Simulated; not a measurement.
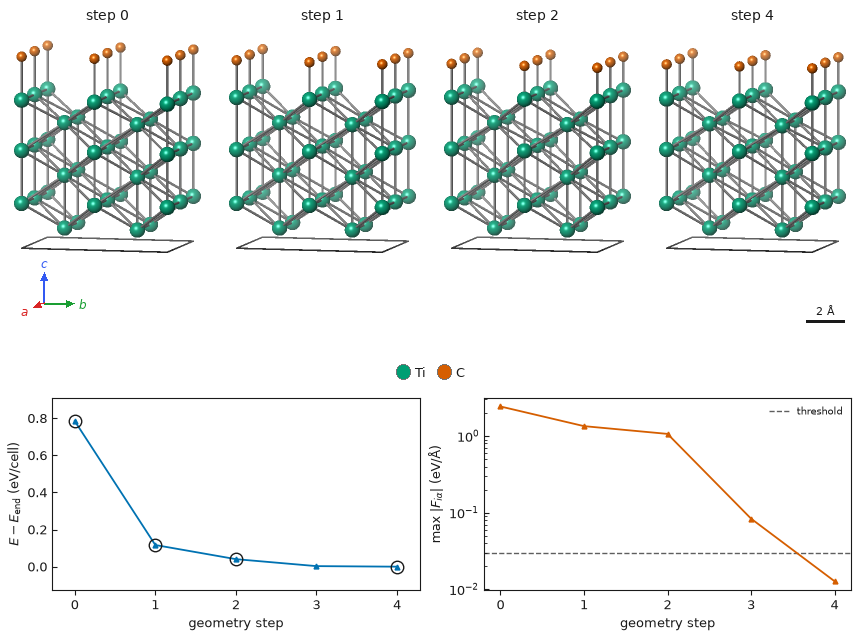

Frames of a constrained relaxation of a slab of composition Ti$_{6}$C (cut from the Fm-3m phase), marked on the history of the run. A ball-and-stick model of the 2 × 2 repeat of the cell, outlined in the plane, without the vacuum, seen slightly off an axis.

Case: C put at a top Ti site. The slab is the (1 1 0) face of Ti with C on it. 3 atoms are held fixed.

Computed with DFT PBEsol, scalar-relativistic, plane waves, PAW. Set-up: plane-wave cutoff 420 eV; k-point mesh 10 × 7 × 1; occupations gaussian; smearing width 0.1 eV; no spin polarisation; dipole correction; atoms relaxed in a fixed cell; force threshold 0.03 eV/Å; at most 70 steps.

Q: Describe the path.

A: The largest move is that of the C atom, 0.42 Å along the normal (−c). Largest moves by element: C 0.42 Å, Ti 0.06 Å. The lattice vectors keep their values. Among the contacts that change: C–Ti 2.360 → 1.880 Å, Ti–Ti 2.856 → 2.794 Å, Ti–Ti 2.812 → 2.871 Å, Ti–Ti 2.874 → 2.926 Å. The energy falls by 0.785 eV per cell of the calculation in 4 geometry steps. Largest force component left free by the constraints: 2.4 eV/Å at the start, 0.013 eV/Å at the end. Cost: 73 s on 2 threads of Intel(R) Xeon(R) Platinum 8488C (Sapphire Rapids) (shared host), peak memory 0.7 GiB. From step 0 to 1: the C atom moves most (0.19 Å), energy −0.668 eV per cell of the calculation. From step 1 to 2: the C atom moves most (0.19 Å), energy −76.2 meV per cell of the calculation. From step 2 to 4: a Ti atom moves most (0.10 Å), energy −40.5 meV per cell of the calculation.

| step | E − E(0), meV/atom | largest force component, eV/Å |
| --- | --- | --- |
| 0 | 0.00 | 2.4296 |
| 1 | -95.45 | 1.3461 |
| 2 | -106.34 | 1.0662 |
| 3 | -111.70 | 0.0836 |
| 4 | -112.13 | 0.0127 |

Limits of the set-up: the periodic images lie only 2.9 Å apart, so the values are limited by the cell's size.
